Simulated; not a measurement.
Here is a crystal structure:

```
CELL_PARAMETERS angstrom
4.47423 0.00000 0.00000
0.00000 4.47423 0.00000
0.00000 0.00000 6.38890
ATOMIC_POSITIONS crystal
Zn 0.50000 0.50000 0.50000
Hg 0.00000 0.00000 0.00000
Te 0.00000 0.50000 0.27183
Te 0.50000 0.00000 0.72817
```

**What does this file describe?**

The solid is ZnHgTe₂. The atoms follow space group P-4m2 (No. 115); the Bravais lattice is primitive tetragonal. Atoms per cell: 4 (1 Zn, 1 Hg, 2 Te). The polyhedra are HgTe4 tetrahedra and ZnTe4 tetrahedra; they share corners. Around each Zn lie four Te in a tetrahedral arrangement at 2.67 Å. Each Hg has four Te in a tetrahedral arrangement at 2.83 Å. Te is linked to two Zn and two Hg in a distorted tetrahedral arrangement (2.67 Å to Zn, 2.83 Å to Hg). The bonds build a three-dimensional framework.

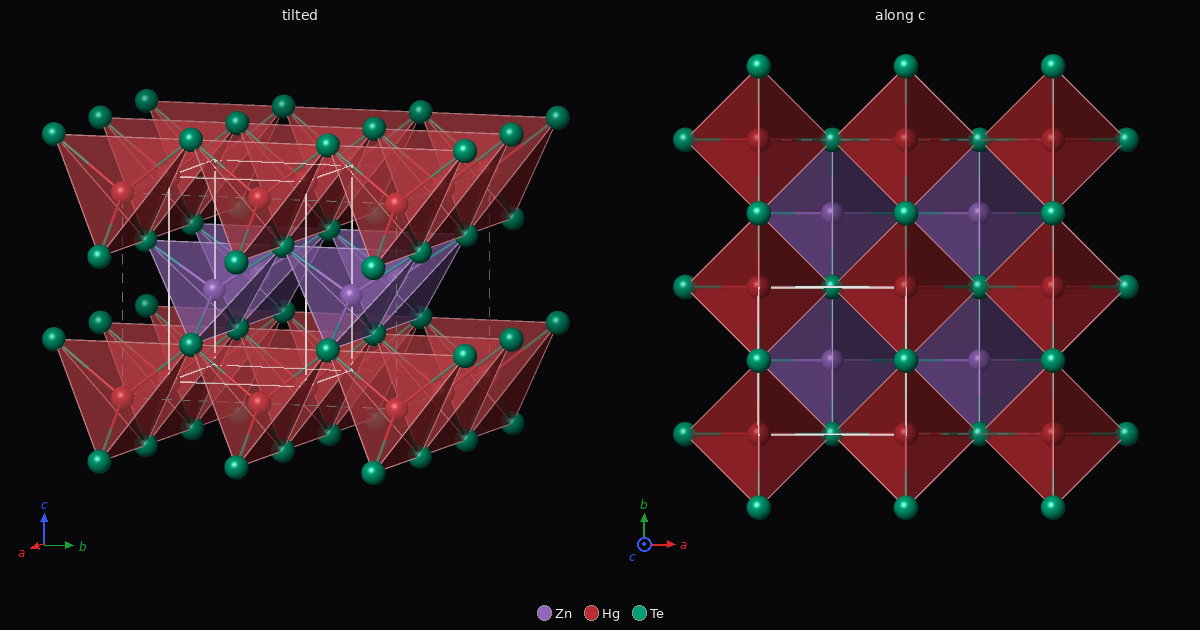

The figure gives a polyhedral picture of the atoms, viewed slightly off an axis and along the c axis. The picture spans 2×2×1 cells, one conventional unit cell being drawn with solid lines. Some atoms of the next cells are drawn as well.

It goes back to a structure listed in the Materials Project. It was relaxed at fixed volume with DFT PBE, scalar-relativistic, plane waves, PAW.

The PBE fixed-volume relaxation behind this (4 atoms in its input) took 3.9 min of wall time on one thread (processor not recorded). The program was a development build.
